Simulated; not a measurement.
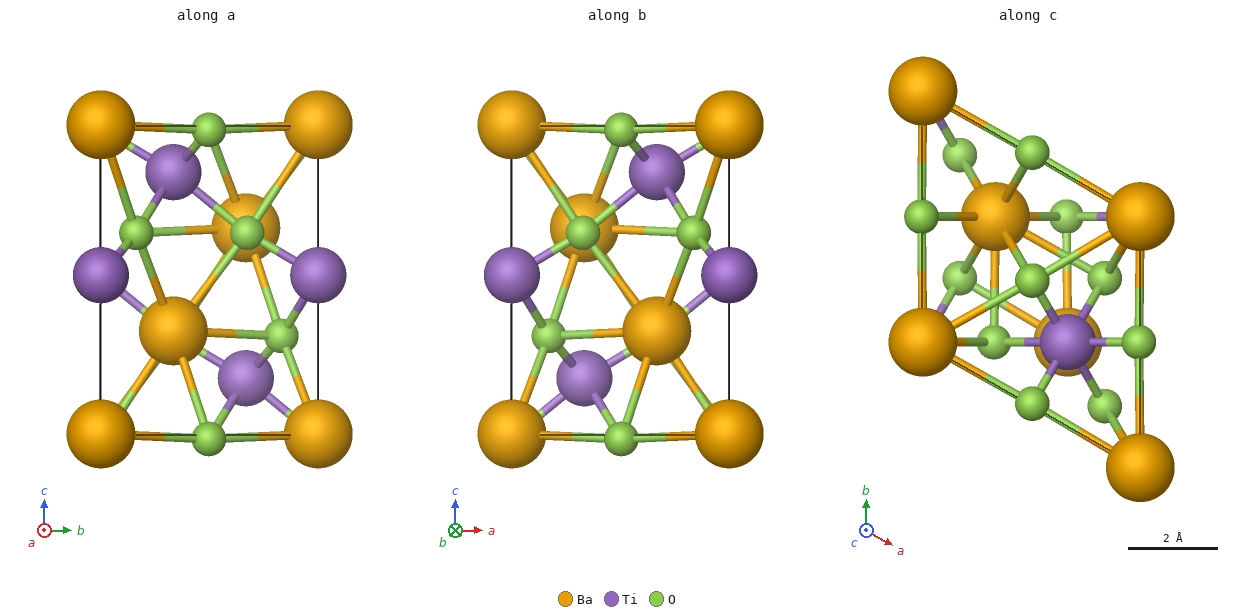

The crystal in a ball-and-stick representation, seen along the a axis, along the b axis and along the c axis. The edges of the conventional unit cell are marked.

The lattice constants are a = 5.68 Å, b = 5.68 Å, c = 6.99 Å, α = 90.00°, β = 90.00°, γ = 120.00°.

Bond cut-offs: Ba–O up to 3.50 Å, O–Ti up to 2.36 Å (cut-off distances).

The composition is BaTiO3.

What are the crystal system and the lattice centring?

Answer. Rhombohedral (trigonal R) lattice; the crystal system is trigonal.

Give the space group.

Answer. R3m (No. 160), with Ba on 3a, Ti on 3a and O on 9b.

Describe the environment of the Ti atoms.

Answer. Each Ti has six O in a distorted octahedral arrangement at about 1.9 to 2.2 Å.

What extended units do the bonds make?

Answer. The bonds build a three-dimensional framework.

Provenance: a structure as deposited in the Crystallography Open Database. A relaxation with DFT r2SCAN, scalar-relativistic, plane waves, PAW gave the geometry drawn.

A run of the r2SCAN cell relaxation behind this (5 atoms in its input) needed 6.1 min on one thread of Arm Neoverse V2, with a peak memory of 0.56 GiB. Command: `dft run input.yaml --threads 1 --pin off --max-ram 2560MiB --backend cpu --events-out ev --progress --plain --runs-dir out`. The host was shared, and the program was a development build.
